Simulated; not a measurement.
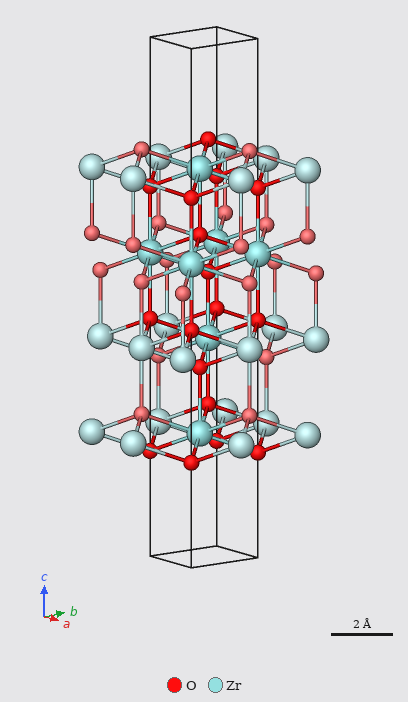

The structure (ball-and-stick view of the cell of the calculation, with the vacuum cut short, seen slightly off an axis; neighbours outside the cell are drawn fainter). Near neighbours in the crystal (not all of them lie inside the picture): O has 3 Zr at 2.20 Å; Zr has 7 O at 2.20 Å; O has 4 Zr at 2.20 Å; Zr has 8 O at 2.20 Å.

**Run report: ZrO$_{2}$, single-point calculation (part 1 of 2)**

- system: ZrO$_{2}$ (slab, 12 atoms in the cell)
- method: DFT r2SCAN, scalar-relativistic, plane waves, PAW, no spin polarisation

The structure derives from an entry of the Crystallography Open Database. It belongs to a series of runs on one base structure; here: (1 1 1) slab cut from the bulk. Figures and captions count atoms from 1; the log counts them from 0 in places.

**Output**
```
Engine: dft, x86_64-unknown-linux-gnu
Pseudopotentials: kind: paw
Pseudopotential: O, paw, valence charge 6, recommended cutoff 500 eV (meta_gga), O.paw
Pseudopotential: Zr, paw, valence charge 12, recommended cutoff 500 eV (meta_gga), Zr.paw
Functional definition: r2SCAN
  parameter k0 = 0.174
  parameter k1 = 0.065
  parameter a1 = 4.9479
  exchange = r2scan_x(k0 = k0, k1 = k1, a1 = a1)
  correlation = r2scan_c
Crystal: 12 atoms, lattice volume = 283.591 Å³
Basis set: ecut = 500 eV, 7281 PW (Γ), exchange–correlation on 108×108×768 points (64 copies of the dense FFT grid, shifted against one another)
Bands: 60, of which v1, the nominal top of the filled ones, is band 48 counted from 1 (47 counted from 0)
Symmetry: 6 space group operations
k-points: 12 of 81 (time reversal used)
Non-local potential: O, projectors of the file, l = 0: 2, l = 1: 2, l = 2: 1
Non-local potential: Zr, projectors of the file, l = 0: 3, l = 1: 2, l = 2: 2, l = 3: 2
PAW form: soft (Blöchl's): semilocal exchange-correlation on the pseudo side does not see the compensation charge
PAW frozen core: O, regenerated for the run's functional (the file was generated under x = pbe(κ = 0.804, μ = 0.2195149727645171), c = pbe(β = 0.06672455060314922))
PAW frozen core: Zr, regenerated for the run's functional (the file was generated under x = pbe(κ = 0.804, μ = 0.2195149727645171), c = pbe(β = 0.06672455060314922))
PAW one-centre angular grid: O, 302 points (default); XC on 160 Gauss nodes
PAW one-centre angular grid: Zr, 590 points (default); XC on 160 Gauss nodes
Initial density: superposition of atomic densities (neutral atoms: chi_scale 0, normalization atom), corrected by the library's trained network
Initial wavefunctions: pseudopotential atomic-orbital guess
Functional: x = r2scan, c = r2scan; τ floored in thin density (d = 2e-4 eV/Å³)
SCF iter   1: F=—  HF=-21350.488708 eV  |F-HF|=—  |Δ(HF+E_count)|=         —  Δρ=1.19e-2  dr2=5.77e-1  dr2_τ=7.28e-1  ethr=1.77e-3  p=0.000 e·Å  D=2.21e-13 V/Å  ΔV_dip=-0.00 eV  dr2_dipole=1.71e-8  V_vac-E_F(+/−)=4.02/4.02 eV  ⟨swp⟩=7.9  Hψ=3391  notcnv=0
efield: sawtooth ramp at fractional position 0.9800 (placed from the atoms, in the widest stretch of the axis that holds none; the zero of the levels goes with the place), width 0.0400; the density the first Hamiltonian is built on has a dipole p = 0.000 e·Å; the dipole correction subtracts the counter field D = 2.21e-13 V/Å, which shifts the + side's vacuum level by -0.00 eV against the − side's; the planar-averaged density in the ramp window peaks in size at 1.8e-5 e/Å³
preconditioner: auto → Resta (q_TF=auto, 2.278 Å⁻¹)  ε∞=2.4  [insulator: Δε(μ)=4.486 eV  Ē_g=17.296 eV  σ=0.050 eV  W_gap=1.00  n_scr=72 (ndim 8)  ℏωp=20.7 eV  f_vac=0.500  D(μ)=0.00/eV (n_scr^D=0)  ε∞_Penn≈2.4  vacuum switching on, ρ_ref=2.2e-2 e/Å³]
SCF iter   2: F=—  HF=-21350.686598 eV  |F-HF|=—  |Δ(HF+E_count)|=   1.98e-1  Δρ=6.33e-3  dr2=5.01e-2  dr2_τ=2.90e-2  ethr=6.01e-4  p=0.000 e·Å  D=3.16e-5 V/Å  ΔV_dip=-0.00 eV  dr2_dipole=2.38e-8  V_vac-E_F(+/−)=4.43/4.43 eV  ⟨swp⟩=2.8  Hψ=1298  notcnv=0  defer=46
SCF iter   3: F=—  HF=-21350.682578 eV  |F-HF|=—  |Δ(HF+E_count)|=   4.02e-3  Δρ=2.34e-3  dr2=1.11e-2  dr2_τ=1.44e-3  ethr=5.22e-5  p=-0.000 e·Å  D=-4.95e-7 V/Å  ΔV_dip=0.00 eV  dr2_dipole=5.54e-11  V_vac-E_F(+/−)=4.55/4.55 eV  ⟨swp⟩=2.0  Hψ=1083  notcnv=0  defer=46
SCF iter   4: F=—  HF=-21350.683084 eV  |F-HF|=—  |Δ(HF+E_count)|=   5.06e-4  Δρ=1.34e-3  dr2=3.88e-3  dr2_τ=5.26e-4  ethr=1.16e-5  p=0.000 e·Å  D=1.82e-6 V/Å  ΔV_dip=-0.00 eV  dr2_dipole=1.79e-10  V_vac-E_F(+/−)=4.66/4.66 eV  ⟨swp⟩=2.0  Hψ=998  notcnv=0  defer=46
SCF iter   5: F=—  HF=-21350.682879 eV  |F-HF|=—  |Δ(HF+E_count)|=   2.05e-4  Δρ=3.32e-4  dr2=1.34e-4  dr2_τ=3.88e-5  ethr=4.05e-6  p=-0.000 e·Å  D=-3.44e-7 V/Å  ΔV_dip=0.00 eV  dr2_dipole=4.18e-12  V_vac-E_F(+/−)=4.70/4.70 eV  ⟨swp⟩=2.3  Hψ=1172  notcnv=0  defer=46
SCF iter   6: F=—  HF=-21350.682969 eV  |F-HF|=—  |Δ(HF+E_count)|=   8.98e-5  Δρ=9.82e-5  dr2=2.11e-5  dr2_τ=2.86e-6  ethr=1.39e-7  p=0.000 e·Å  D=9.92e-7 V/Å  ΔV_dip=-0.00 eV  dr2_dipole=2.95e-11  V_vac-E_F(+/−)=4.72/4.72 eV  ⟨swp⟩=2.1  Hψ=1261  notcnv=0  defer=46
SCF iter   7: F=—  HF=-21350.683307 eV  |F-HF|=—  |Δ(HF+E_count)|=   3.38e-4  Δρ=3.07e-5  dr2=2.39e-6  dr2_τ=2.26e-7  ethr=2.20e-8  p=-0.000 e·Å  D=-5.05e-7 V/Å  ΔV_dip=0.00 eV  dr2_dipole=9.81e-12  V_vac-E_F(+/−)=4.72/4.72 eV  ⟨swp⟩=2.7  Hψ=1246  notcnv=0  defer=46
SCF iter   8: F=—  HF=-21350.683308 eV  |F-HF|=—  |Δ(HF+E_count)|=   5.06e-7  Δρ=1.25e-5  dr2=4.33e-7  dr2_τ=5.49e-8  ethr=2.49e-9  p=0.000 e·Å  D=5.26e-7 V/Å  ΔV_dip=-0.00 eV  dr2_dipole=1.01e-11  V_vac-E_F(+/−)=4.72/4.72 eV  ⟨swp⟩=2.0  Hψ=1084  notcnv=0  defer=46
SCF iter   9: F=—  HF=-21350.683308 eV  |F-HF|=—  |Δ(HF+E_count)|=   3.72e-8  Δρ=5.87e-6  dr2=1.07e-7  dr2_τ=5.79e-9  ethr=1.04e-10  p=0.000 e·Å  D=3.06e-8 V/Å  ΔV_dip=-0.00 eV  dr2_dipole=3.07e-15  V_vac-E_F(+/−)=4.72/4.72 eV  ⟨swp⟩=22.1  Hψ=6552  notcnv=0
SCF iter  10: F=-21350.683308 eV  HF=-21350.683308 eV  |F-HF|=7.13e-10  |Δ(HF+E_count)|=   6.54e-9  Δρ=8.23e-7  dr2=1.81e-9  dr2_τ=1.78e-10  ethr=1.04e-10  p=0.000 e·Å  D=8.98e-8 V/Å  ΔV_dip=-0.00 eV  dr2_dipole=3.67e-13  V_vac-E_F(+/−)=4.72/4.72 eV  ⟨swp⟩=11.7  Hψ=5111  notcnv=0
SCF 1 converged in 10 iterations: F = -21350.683308 eV  dr2 = 1.81e-9
  greatest PAW one-centre occupation: 0.990 electrons in one spin orbital (limit 2), on the Zr atom at site 4 (counted from 0), in its partial waves of l = 1
```

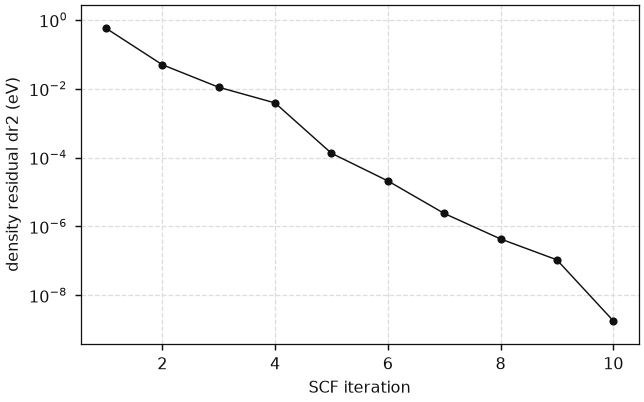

Convergence of the self-consistent field: density residual dr2 against the SCF iteration. The residual falls at every step.

```
WARN: The output density's exchange-correlation potential varies sharply where the density is thin. Do not read a vacuum level from v_tot or v_xc, or from such a field of the output density. On a cell that repeats whose density bears no net charge and no dipole along the vacuum's axis use v_es (v_loc + v_h of the components); under efield.dipole_correction with no amplitude use v_es + v_field, which holds any external_charges[].barrier, or the levels of the report's work_function block, which leave it out; under a non-zero efield.amplitude the vacuum is tilted and has no level; on a cell that repeats and bears such a dipole with no correction it is tilted too, and efield.dipole_correction with no amplitude gives each side of its ramp a level where efield: is served; in a cell that repeats whose density bears a net charge (total_charge, or a fill off its count) it is curved and has none; of a slab under crystal.periodic whose density bears no net charge use v_es, which has a level on each side, short of where the two are joined; of another it falls or rises all the way out and has none; of a slab beside external_charges read slab_vacuum_level instead, which it has where they leave it neutral. The grid or the basis barely resolves most such structure, and the values can differ between equally converged runs; as a rule a tighter scf.convergence.dr2_threshold does not remove it. Where the density itself ripples (under the LDA too) a higher basis.ecutwfc lessens it. The files hold the spikes' plane waves up to the density's cutoff. Files: v_tot_of_output_density and the like, and their columns of v_z.tsv (output.write_potential); v_xc_of_output_density and the like, and their columns of v_comp_z.tsv (output.write_potential_components). Measured: with its Gaussian average of σ = 0.25 Å subtracted twice, the exchange-correlation potential is over 0.1 eV at 7125 of the grid points where the equally averaged density (valence and model cores) is under 1e-3 e/Å³, and 0.652 eV at the most among them, at an averaged density of 8.0e-9 e/Å³. The input density's (outcome.potential() and, of a run that writes arrays, v_tot and v_xc) is over 0.1 eV, so measured, at 35 points of its own thin density, 0.140 eV at the most. See output.write_potential in the manual, Limitations
SCF converged after 10 iterations
Free energy (F): -21350.683308 eV
Harris-Foulkes:  -21350.683308 eV  (|F-HF|=7.13e-10)
Internal energy: -21350.683308 eV  (E = F + TS)
E sigma→0 (E₀):  -21350.683308 eV
Fermi energy:    3.867239 eV
Dipole field:    D = -0.000001 V/Å  (p = -0.000001 e·Å, saw-weighted, corrected)
Work function:   Φ+ = 4.7215 eV   Φ− = 4.7215 eV
Levels:          The Fermi level and band energies are counted from a zero that moves with the ramp; work functions are not
--- Per-component energies (eV) ---
  E_band       = -1258.954498
  E_kinetic    = 2745.551489
  E_local      = -96342.891854  (includes V_loc(G=0)·N_el)
  E_nonlocal   = 677.295494
  E_hartree    = 46933.831450
  E_xc         = -1218.774790
  E_vxc        = -1701.007242  (∫ρ·V_xc dr)
  E_paw        = -13156.888535  (= ΣΔE_a)
  E_vpaw       = -609.562234  (= ΣTr[D̂ρ^β])
  E_aug_tail   = 0.008311  (compensation charges beyond the density's cutoff)
  E_vtau       = 103.980912  (kinetic-family band-sum trace: ∫τ·v_τ [+ j·A + Jᵃ·Aᵃ] dr)
  E_efield     = 0.000000  (sawtooth field / dipole correction)
  E_vefield    = 0.000000  (∫n·V_field dr)
  E_ewald      = 39012.099620
  E_core_change = -0.914494  (= ΣΔE_core)
  E_smearing   = -0.000000  (= −TS)
  E_closure    = 0.000000  (closes the sum)
  Σ components = -21350.683308   (vs F -21350.683308, Δ=0.00e0)
--- Forces (eV/Å), atoms counted from 1 ---
  atom   1  O      0.00000000     0.00000000    -0.58958702
  atom   2  Zr     0.00000000     0.00000000     0.90738840
  atom   3  O      0.00000000     0.00000000     0.34916508
  atom   4  O      0.00000000     0.00000000    -0.41662981
  atom   5  Zr     0.00000000     0.00000000    -0.29224985
  atom   6  O      0.00000000     0.00000000    -0.01952347
  atom   7  O     -0.00000000    -0.00000000     0.01952347
  atom   8  Zr     0.00000000     0.00000000     0.29224874
  atom   9  O      0.00000000    -0.00000000     0.41663001
  atom  10  O     -0.00000000     0.00000000    -0.34916283
  atom  11  Zr     0.00000000    -0.00000000    -0.90739140
  atom  12  O      0.00000000     0.00000000     0.58958799
  max |Σ_I F_I| component: 6.97e-7 eV/Å
--- Stress (GPa, compression-positive) ---
       -4.306327       0.000000       0.000000
        0.000000      -4.306327       0.000000
        0.000000       0.000000      -1.003509
  P = ⅓ Tr σ = -3.2054 GPa (-32.054 kbar)
--- Band table (eV; the first three rows and the last of 12) ---
  k-point 0: bands = ["-47.7000", "-47.6883", "-47.6734", "-47.6605", "-25.4493", "-25.2836", "-25.0614", "-24.8610", "-24.8556", "-24.8556", "-24.8213", "-24.8213", "-24.7417", "-24.7417", "-24.7404", "-24.7404", "-17.1208", "-16.6251", "-16.1395", "-16.0844", "-15.2032", "-15.0313", "-14.4006", "-14.3892", "-3.2926", "-3.2926", "-3.0680", "-2.8566", "-2.8566", "-2.3247", "-2.3247", "-2.2343", "-2.2343", "-2.1350", "-1.1752", "-0.3618", "0.1580", "0.3231", "0.3231", "0.4304", "0.6780", "0.7590", "0.7590", "1.0856", "1.3631", "1.3631", "1.4912", "1.4912", "5.9172", "5.9172", "6.1940", "6.1940", "6.4085", "6.4085", "6.4381", "6.4381", "7.4194", "7.4712", "8.5234", "8.5687"]
```

The r2SCAN single point behind this (12 atoms in its input) took 89 s of wall time on one thread of AMD EPYC 7R43 (Zen 3), with a peak memory of 1.1 GiB. The command was `dft run input.yaml --threads 1 --pin off --max-ram 2560MiB --backend cpu --events-out ev --progress --plain --runs-dir out`. The host was shared, so the time is rough. The program was a development build.
